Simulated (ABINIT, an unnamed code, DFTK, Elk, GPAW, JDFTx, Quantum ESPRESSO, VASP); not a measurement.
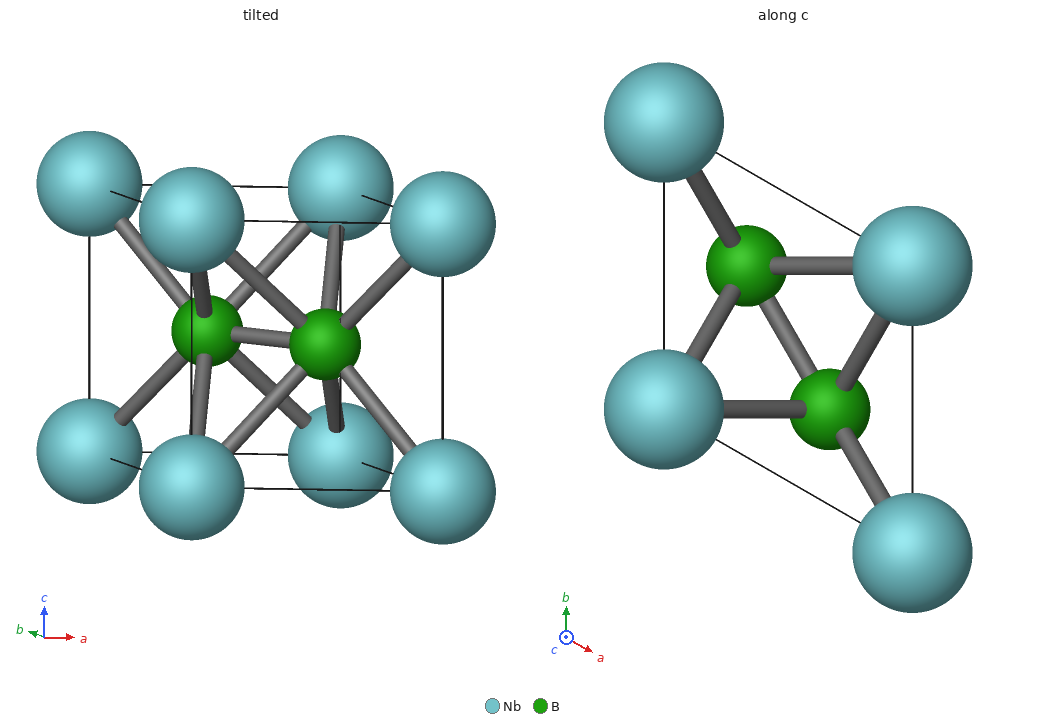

NbB₂, AlB₂ type, space group P6/mmm (No. 191), a = 3.086 Å, b = 3.086 Å, c = 3.306 Å, α = 90.00°, β = 90.00°, γ = 120.00° (9.09 Å³/atom). Shown here is a ball-and-stick view of the crystal, taken slightly off an axis and along the c axis. Atoms at the boundary of the conventional unit cell (the box) are drawn once for each face, edge or corner they touch. The cell is a structure as deposited in the Crystallography Open Database.

The cell was scaled uniformly, at fixed shape and fractional positions, in eight programs or potential sets. Alike in all runs: functional PBE; k mesh 10 × 10 × 8 on the run's cell of 3 atoms; occupations fermi-dirac, width 0.05 eV; no spin polarisation; no spin-orbit coupling.

Energies from GPAW (PAW data 1.2.1):

| volume (Å³/atom) | E − E(lowest point) (meV/atom) |
| --- | --- |
| 8.543 | 56.03 |
| 8.725 | 29.95 |
| 8.907 | 12.44 |
| 9.089 | 2.70 |
| 9.271 | 0.00 |
| 9.452 | 3.70 |
| 9.634 | 13.17 |

### What equilibrium volume and bulk modulus do these points give?

V0 = 9.25 Å³/atom, B0 = 289 GPa and B0′ = 4.0. V0 lies 1.8 % above the volume of the cell as given.

The same fit in all programs:

```tsv
program	V0 (Å³/atom)	B0 (GPa)	B0′
GPAW (PAW data 1.2.1)	9.25	289	4.0
Quantum ESPRESSO (SSSP 1.3 efficiency)	9.29	288	4.0
JDFTx (PseudoDojo 0.5 standard)	9.29	288	4.0
unnamed code (unnamed-code PAW soft_1)	9.28	288	4.0
VASP (PBE potentials, release 64 Nb_sv, B)	9.28	288	4.0
ABINIT (JTH PAW PBE v2.0)	9.28	288	4.0
DFTK (PseudoDojo 0.4.1 standard)	9.29	288	4.0
Elk (all-electron)	?	?	?
```

### Estimate the row of Elk (all-electron).

V0 = 9.28 Å³/atom, B0 = 288 GPa and B0′ = 4.0. The other rows span 9.25 to 9.29 Å³/atom and 288 to 289 GPa.

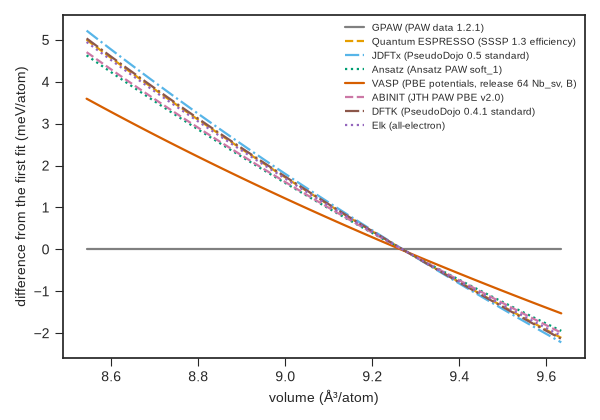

Each fitted curve, counted from its own minimum, less that of GPAW (PAW data 1.2.1). With one functional throughout, the spread comes from potentials, basis sets and numerical settings; B0′ is uncertain by a few tenths over so narrow a range.

Caveat: the cell was scaled at fixed shape and fractional positions, which overstates the stiffness of a crystal with free parameters, most of all of layers and chains.

Wall time of the runs with 3 atoms in the input: PBE equation of state in the unnamed code, 10 s on one thread. They ran on various Arm Neoverse and Intel Xeon processors. Time covers all that its run computed. The hosts were shared, and the unnamed code was a development build. Quantum ESPRESSO was version 7.5.
